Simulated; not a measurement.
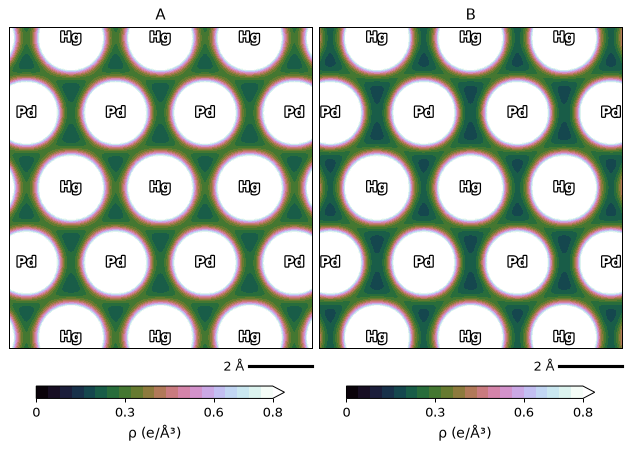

HgPd. The valence charge density (pseudo) of two cells that differ in size and shape, on the (101) plane of each (indices in the axes of the calculation cell), at one length scale and on one colour scale; one has 15.9 and the other 16.7 Å³ an atom.

Space group Pmmm.

All numbers below come from DFT r2SCAN, scalar-relativistic, plane waves, PAW.

The density is the valence pseudo-density of a PAW calculation; it isn't the true density close to the nuclei.

The larger cell:

```xyz
2
Lattice="3.0300 0.0000 0.0000 0.0000 2.9845 0.0000 0.0000 0.0000 3.6920" Properties=species:S:1:pos:R:3 pbc="T T T"
Hg    0.0000    0.0000    0.0000
Pd    1.5150    1.4923    1.8460
```

The smaller cell: a = 3.030 Å, b = 2.848 Å, c = 3.692 Å, α = 90.00°, β = 90.00°, γ = 90.00°.

**Which panel shows the smaller cell, and what does the compression change?**

Panel A is the smaller cell, by 5 % in volume. From the larger cell to the smaller, the shortest Pd–Pd contact goes from 2.98 to 2.85 Å, and the density at its midpoint from 0.21 to 0.26 e/Å³; Hg–Hg goes from 2.98 to 2.85 Å, and the density at its midpoint from 0.22 to 0.29 e/Å³; Hg–Pd goes from 2.82 to 2.78 Å, and the density at its midpoint from 0.28 to 0.3 e/Å³; the pressure goes from 7 to 16 GPa.

Of two timed runs behind this (r2SCAN single point; inputs of 2 atoms), the shorter took 78 s of wall time and the longer 80 s, on one thread of Arm Neoverse V1. Launch command: `dft run input.yaml --threads 1 --pin off --max-ram 2560MiB --backend cpu --events-out ev --progress --plain --runs-dir out`. The hosts were shared, so the times are rough. The program was a development build.
